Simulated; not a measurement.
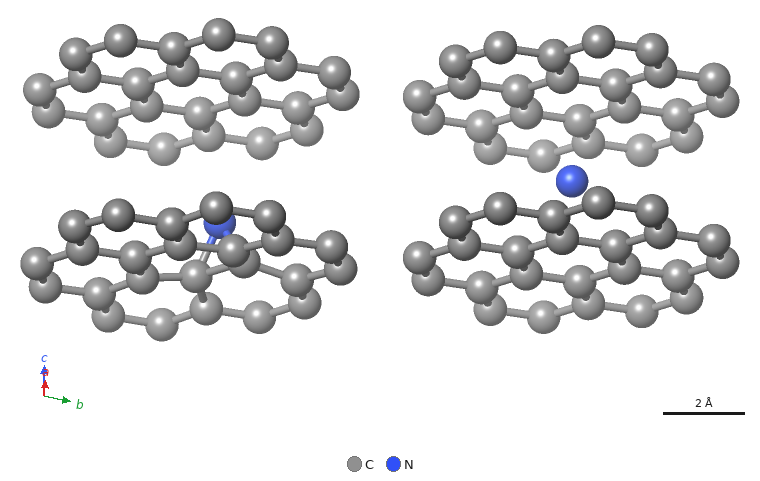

Two geometries of a defect cell of composition C$_{28}$N, drawn at one scale. One is the start of a relaxation, the other its converged end. The picture is a ball-and-stick view of the atoms within 5.0 Å of the atom that moves most (axes of the larger cell on standard axes (3 times the calculation's cell) (origin shifted)), seen from a free direction.

All numbers below come from an electronic-structure code, DFT PBE, scalar-relativistic, plane waves, PAW. Set-up: plane-wave cutoff 420 eV; k-point mesh 4 × 4 × 4; occupations gaussian; smearing width 0.1 eV; no spin polarisation; atoms relaxed in a fixed cell; force threshold 0.02 eV/Å; at most 60 steps.

Question: Which one is relaxed?

Answer: The left one is the relaxed one. Case: N interstitial, charge +0, atoms relaxed. The atom that moves furthest is the N atom (1.34 Å roughly along [−2 3 −1]). Largest moves by element: N 1.34 Å, C 0.24 Å. The cell stays as it was. Some distances before and after: C–N 2.545 → 1.459 Å, C–C 1.424 → 1.527 Å, C–C 1.424 → 1.460 Å, C–C 1.424 → 1.399 Å. New near contacts form, among them: C–N (2.54 → 1.46 Å), C–N (2.55 → 1.46 Å). The energy falls by 3.041 eV per cell of the calculation in 11 geometry steps. The largest force component goes from 0.39 to 0.014 eV/Å.

Limits of the set-up: the cell has an odd number of electrons but was run without spin polarisation; the periodic images lie only 6.5 Å apart, so the values are limited by the cell's size.

Cost: a run of the PBE relaxation behind this (29 atoms in its input) took 8.8 min of wall time on 4 threads of Arm Neoverse V1, with a peak memory of 1.4 GiB. The command was `dft run input.yaml --threads 4 --pin off --max-ram 10240MiB --backend cpu --events-out ev --progress --plain --runs-dir out`. The host was shared with other jobs. The program was a development build.
